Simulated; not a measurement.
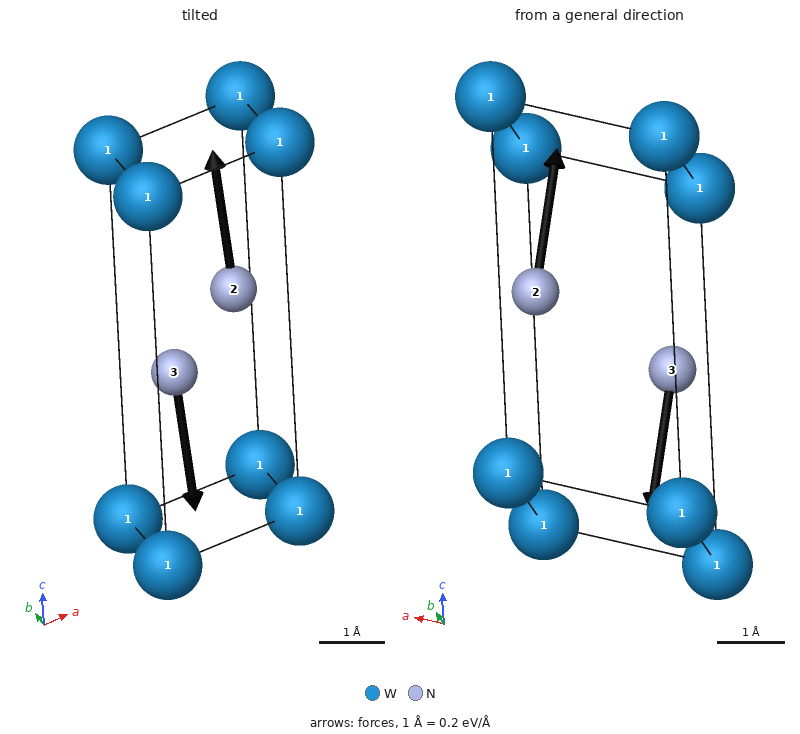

Spheres-only model, viewed slightly off an axis and from a general direction. One cell (the run's own, in a reduced setting) is outlined, and atoms on its boundary appear in each equivalent place. The arrows are the computed forces on the atoms.

System: WN₂. All computed values are from the program, DFT PBE, scalar-relativistic, plane waves, PAW. Settings: a kinetic-energy cutoff of 420 eV, k-points about 0.15 Å⁻¹ apart, Gaussian smearing of 0.1 eV, no spin polarisation.

### Has this structure been optimised to equilibrium?

No. The atoms still feel forces of up to about 0.39 eV/Å, far above a usual threshold of 0.01 to 0.03 eV/Å.

### Which atom is furthest from force balance?

N2 and N3, about 0.39 eV/Å.

Starting structure: a structure as deposited in the Crystallography Open Database. The cell was then strained or its atoms displaced on purpose. A calculation with the program used it as input.

Run time: the PBE single point behind this (3 atoms in its input) needed 19 s on one thread (processor not recorded). The program was a development build.
